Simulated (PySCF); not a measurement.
# Charges calculation, with input and output: W

W (Fm-3m, 1 atom in the cell), set up with Kohn-Sham DFT of a periodic cell in Gaussian orbitals, r2SCAN, TZVP-MOLOPT-MGGA/GTH-MGGA (UZH) (PySCF 2.14.0).

The structure derives from an entry of the Crystallography Open Database.

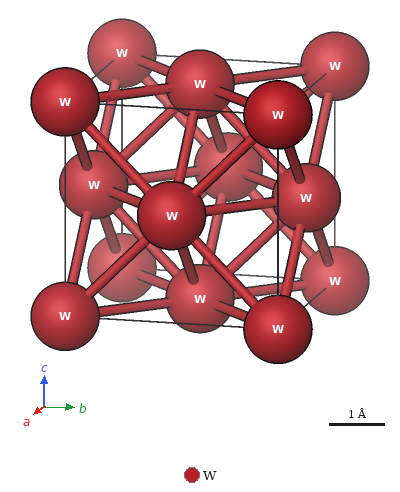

Figure 1. The structure as given in the input (ball-and-stick view of the cell 4 times as large as that of the calculation, set on its symmetry axes, seen slightly off an axis).

Input file:
```python
import json
import numpy as np
from pyscf.pbc import gto, scf, dft, df

cell = gto.Cell()
cell.fromfile('W.cif')
cell.basis = 'TZVP-MOLOPT-MGGA-GTH-q14'
cell.pseudo = 'GTH-MGGA-q14'
cell.ke_cutoff = 70  # hartree
cell.exp_to_discard = 0.05
cell.precision = 1e-08
cell.space_group_symmetry = True
cell.symmorphic = False
cell.max_memory = 4900  # MB
cell.verbose = 4
cell.build()

res = {}
kpts = cell.make_kpts([5, 5, 5], space_group_symmetry=True, time_reversal_symmetry=True)
cell.space_group_symmetry = False  # the mesh holds the operations; no search on the supercells of the integral code
mf = dft.KRKS(cell, kpts, xc='r2scan')
mf = mf.multigrid_numint()
mf = mf.smearing(sigma=0.00183747, method='fermi')  # hartree
mf.conv_tol = 1e-07
mf.max_cycle = 60

mf.kernel()
res.update(converged=bool(mf.converged), e_tot=mf.e_tot, nelec=cell.nelectron, nao=cell.nao, mesh=list(map(int, cell.mesh)), a=cell.lattice_vectors().tolist(), coords=cell.atom_coords().tolist(),
           mo_energy=[np.real(x).tolist() for x in mf.mo_energy], mo_occ=[np.real(x).tolist() for x in mf.mo_occ])
res.update(e_free=mf.e_free, e_zero=mf.e_zero)
res.update(kpts=kpts.kpts_scaled_ibz.tolist(), weights=kpts.weights_ibz.tolist())
res['parts'] = {k: float(np.real(v)) for k, v in mf.scf_summary.items() if np.isscalar(v)}
json.dump(res, open('results.json', 'w'))
if not mf.converged:
    raise SystemExit('SCF not converged')

print('levels (eV)')
for i, kp in enumerate(res['kpts'][:40]):
    print('k %7.4f %7.4f %7.4f  ' % tuple(kp), ' '.join('%.3f' % (x * 27.211386) for x in res['mo_energy'][i][:12]))

mf = mf.to_khf()  # unfold to the whole mesh
kpts = mf.kpts
# Mulliken populations
dm, s = np.asarray(mf.make_rdm1()), np.asarray(mf.get_ovlp())
sites = cell.aoslice_by_atom()[:, 2:]
tot = np.einsum('kij,kji->i', dm, s).real / len(kpts)
res['mulliken'] = [cell.atom_charge(i) - tot[a0:a1].sum() for i, (a0, a1) in enumerate(sites)]
print('Mulliken charges', np.round(res['mulliken'], 5))
res['meta_lowdin'] = mf.mulliken_meta()[1].tolist()
res['done'] = True
json.dump(res, open('results.json', 'w'))
```

File W.cif:
```
data_W
_cell_length_a 2.87085353
_cell_length_b 2.87085353
_cell_length_c 2.87085353
_cell_angle_alpha 60.00000000
_cell_angle_beta 60.00000000
_cell_angle_gamma 60.00000000
_space_group_name_H-M_alt 'P1'
_space_group_name_Hall 'P 1'
_space_group_IT_number 1
loop_
_space_group_symop_operation_xyz
'x,y,z'
loop_
_atom_site_label
_atom_site_type_symbol
_atom_site_symmetry_multiplicity
_atom_site_Wyckoff_symbol
_atom_site_fract_x
_atom_site_fract_y
_atom_site_fract_z
_atom_site_occupancy
W1 W 1 a 0.0000000000 0.0000000000 0.0000000000 1
```

Machine: 2 threads of Arm Neoverse V2, 24 GiB of memory available, shared host.

Launched with:
```bash
OMP_NUM_THREADS=2 python -u run.py > log
```

Output:
```
pyscf.lib.exceptions.BasisNotFoundError: Basis set not found for W

During handling of the above exception, another exception occurred:

KeyError: 'Element w (Z=74) not found in basis sto-3g version 1'

During handling of the above exception, another exception occurred:

pyscf.lib.exceptions.BasisNotFoundError: Basis set not found for W in sto-3g
```

Outcome:

| quantity | value |
| --- | --- |
| outcome | refused by the program |
| space group (tolerance 0.01 Å) | Fm-3m (225) |

What went wrong:

The program refused the input: “pyscf.lib.exceptions.BasisNotFoundError: Basis set not found for W in sto-3g”

Run time: the PySCF run behind this lasted 0.55 s of wall time on 2 threads of Arm Neoverse V2. The machine was shared with other jobs.
